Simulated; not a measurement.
```
La Sn Pt
1.0
     7.68742    0.00000    0.00000
    -3.84371    6.65750    0.00000
     0.00000    0.00000    4.20614
La Sn Pt
3 3 3
Direct
  0.41420 0.41420 0.00000
  0.58580 0.00000 0.00000
  0.00000 0.58580 0.00000
  0.00000 0.24827 0.50000
  0.75173 0.75173 0.50000
  0.24827 0.00000 0.50000
  0.33333 0.66667 0.50000
  0.00000 0.00000 0.00000
  0.66667 0.33333 0.50000
```

Space group P-62m. The cell comes from a database of computed structures, not from a measurement.

The calculation used an electronic-structure code, DFT PBE, scalar-relativistic, plane waves, PAW.

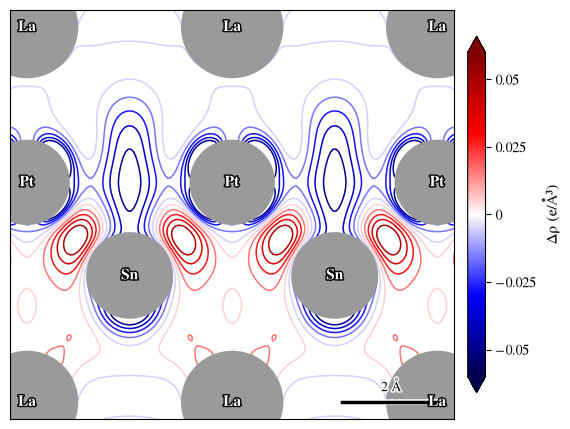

LaSnPt. Density of the crystal less the densities of its Sn sublattice and of the rest (La and Pt), each computed alone with the atoms in place (the rest without spin, the Sn sublattice without): a map on the (11̄0) plane of the conventional cell, with grey discs over the atomic cores. Cores are masked to 1.0 Å (La), 0.9 Å (Sn) and 0.9 Å (Pt).

Core electrons are frozen (PAW), so the fields are smoothed inside the atomic spheres.

Q: How does charge move when the Sn sublattice is put in?

A: Over the whole cell, outside the masked cores, the largest gain, 0.06 e/Å³, lies 1.3 Å from a tin nucleus and 1.5 Å from a platinum one, and the largest loss lies at the edge of the masked core of Pt. About 0.5 e is rearranged for each Sn atom. By Bader's partition Sn carries +0.04 e, so little net charge passes. Among metals such charges hang on how the charge between the atoms is shared out.

Q: What is E(crystal) − E(Sn sublattice) − E(rest) for each Sn atom?

A: E(crystal) − E(Sn sublattice) − E(rest) is −3.5 eV for each Sn atom (negative: bound). The references are the frozen sublattices, not the elements, so this isn't a formation energy. A moment in a sublattice run without spin would make it less negative.

Timing: 3 timed runs behind this (inputs of 3 to 9 atoms) took 23 s to 1.8 min of wall time each, on 2 threads of Arm Neoverse N1. Launch command: `dft run input.yaml --threads 2 --pin off --max-ram 4096MiB --backend cpu --events-out ev --progress --plain --runs-dir out`. The hosts were shared, and the program was a development build.
